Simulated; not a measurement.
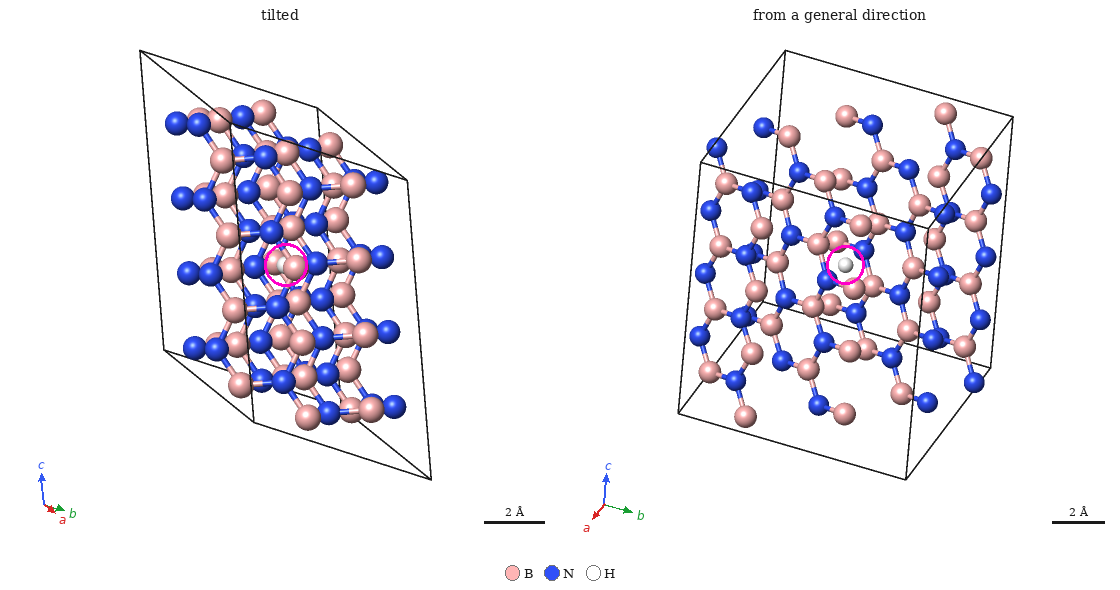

Drawn in the ball-and-stick manner and seen slightly off an axis and from a general direction. Atoms at the boundary of the supercell (the box) are drawn once for each face, edge or corner they touch. The host is BN, in a cell of 64 sites, and the cell carries a charge of -1. A ring marks the defect's site.

Where does the cell differ from the host, and how?

An interstitial hydrogen atom. It has no bonds drawn to it.

The atoms were relaxed in the host's cell with DFT PBE, scalar-relativistic, plane waves, PAW.

Run time: the PBE relaxation behind this (65 atoms in its input) took 20 s of wall time on 4 threads of Arm Neoverse V1, with a peak memory of 0.83 GiB. The machine was shared, and the program was a development build.
